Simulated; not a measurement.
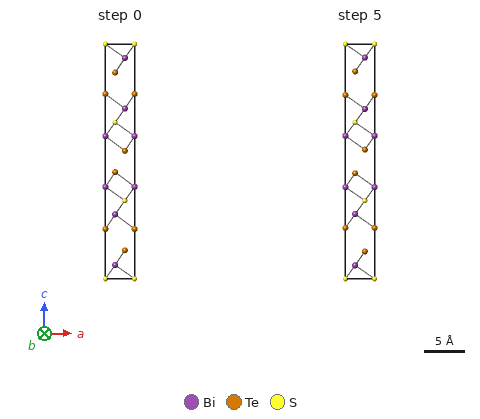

The structure of crystalline Bi2Te2S (set up in R-3m) before (left) and after (right) a relaxation, at one scale.

A ball-and-stick model of the conventional cell (3 times the calculation's cell), seen along the b axis. Lengths and directions refer to the drawn axes.

Case: the database's cell, atoms relaxed.

Computed with an electronic-structure code, DFT PBE, scalar-relativistic, plane waves, PAW. Settings: plane-wave cutoff 420 eV; k-point mesh 9 × 9 × 9; occupations gaussian; smearing width 0.02 eV; no spin polarisation; atoms relaxed in a fixed cell; force threshold 0.01 eV/Å; at most 40 steps.

Q: Describe what moved and what it gained.

A: The largest moves, 0.15 Å, are those of Te atoms. By element the largest moves are Te 0.15 Å, Bi 0.04 Å. S stays in place. The cell stays as it was. Some distances before and after: Bi–Te 3.122 → 3.059 Å, Bi–S 3.052 → 3.029 Å. Bond angles that change, for instance: Te–Bi–Te 87.5° → 89.8°, Bi–Te–Bi 87.5° → 89.8°. The space group stays R-3m (No. 166). The energy falls by 17.2 meV per atom in 4 accepted moves (5 points after the start). The largest force component goes from 0.68 to 0.0045 eV/Å. 1 step only repeated the SCF at the same geometry. The run took of the order of 2.2 core-minutes on a shared host.
